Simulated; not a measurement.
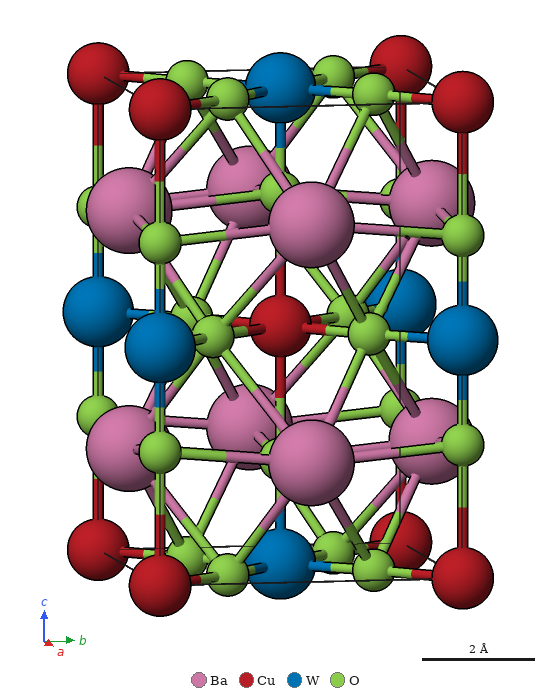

We look at a ball-and-stick model of the crystal slightly off an axis. The conventional unit cell is outlined; an atom on or near a face, edge or corner is repeated at each equivalent position.

A stick is drawn for Ba–O up to 3.55 Å, Cu–O up to 2.52 Å, O–W up to 2.42 Å (cut-off distances).

The composition is Ba2CuWO6.

> What is the coordination of O?

Four Ba, one Cu and one W in a distorted octahedral arrangement (about 2.8 to 3.0 Å to Ba, 2.0 to 2.4 Å to Cu, 1.9 Å to W).

> What is the topology of the bonding, in broad terms?

The bonds build a three-dimensional framework.

The model is a structure as deposited in the Crystallography Open Database, scaled to 98.0 % of the listed volume; its atoms and cell weren't optimised. A calculation with the program used it as input.

At this level of theory the cell isn't at rest (compressed, at 9 GPa and force components up to 0.8 eV/Å), so its distances can differ from those at equilibrium, the more so the softer the solid.

Cost: the run behind this (10 atoms in its input) needed 46 s of wall time on 2 threads (processor not recorded). The program was a development build.
